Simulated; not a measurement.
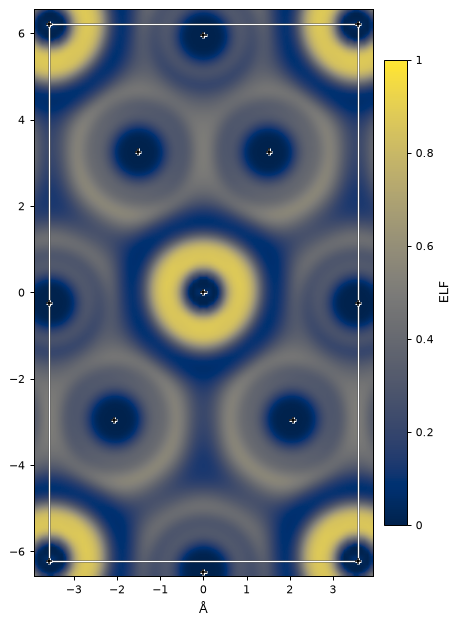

The electron localisation function on a plane through atoms (crosses mark nuclei in the plane).

Method: DFT PBEsol, scalar-relativistic, plane waves, PAW.

Candidates:
A. CaF2, a = 5.33 Å, b = 5.33 Å, c = 5.33 Å, α = 90.00°, β = 90.00°, γ = 90.00°. Space group Fm-3m; computed pressure about 5 GPa in this cell.
B. Ba4InSn11, a = 11.00 Å, b = 7.16 Å, c = 12.44 Å, α = 90.00°, β = 90.00°, γ = 90.00°. Space group Amm2; a generated structure, not necessarily the stable one; computed without spin polarisation.

### Which system is this?

Candidate B: Ba4InSn11 on the (100) plane of the conventional cell, which holds Ba, In and Sn. Sn–Sn (3.03 Å): the ELF reaches about 0.50 near the midpoint. In–Sn (3.10 Å): the ELF is about 0.40 at the midpoint: no shared electron pair shows on this line.

Cost: of two timed runs behind this (inputs of 3 to 16 atoms), the shorter took 3.9 s of wall time and the longer 43 s, on 2 to 4 threads of Arm Neoverse V2 or Intel Xeon 6975P-C (Granite Rapids). The hosts were shared, so the times are rough. The program was a development build.
